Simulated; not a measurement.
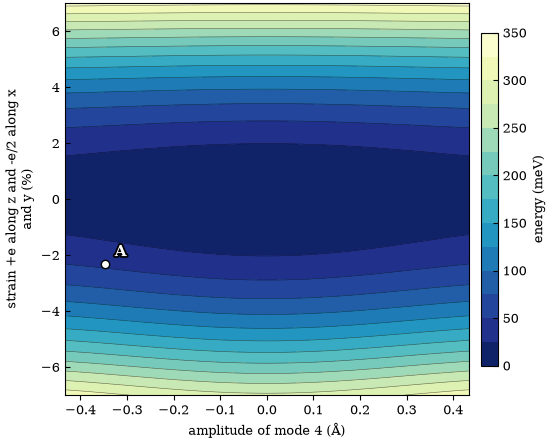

BN (P6_3/mmc, No. 194; 4 atoms in the cell). The energy is mapped over a normal mode and a strain (zone-centre modes of the 4-atom cell of this scan) (x along [1 0 0], y along [1 2 0], z along [0 0 1] of the conventional cell). Coordinates scanned: (1) amplitude of mode 4 (33 cm⁻¹), largest displacement in the unstrained cell; (2) strain +e along z and -e/2 along x and y. Nothing is relaxed (the pattern is fixed in fractional coordinates). Grid: 11 × 7 points; 42 points were computed and 35 follow by symmetry. Points are written as (first, second). Energies: meV per cell, counted from the lowest grid point. Theory: DFT PBEsol, scalar-relativistic, plane waves, PAW. Settings: cutoff 520 eV, k-mesh 12×12×4 in the order of the run's cell vectors, gaussian smearing 0.05 eV, no spin polarisation.

In the figure: filled contours, the point A. Between grid points the surface is interpolated.

> Which way does the force act at A, and how strong is it?

A, at (−0.347 Å, −2.33 %), is not a stationary point. The computed force is 55 meV for each Å towards larger values of the first coordinate and 30 meV for each 1 % towards larger values of the second coordinate.

PAW datasets: the set soft_1.

Run time: the run behind this (4 atoms in its input) needed 2.1 min (wall time) on one thread of AMD EPYC 9R45 (Zen 5). Command: `dft run input.yaml --threads 1 --pin off --max-ram 2048MiB --backend cpu --events-out ev --progress --plain --runs-dir out`. The host was shared, so the time is rough. The program was a development build.
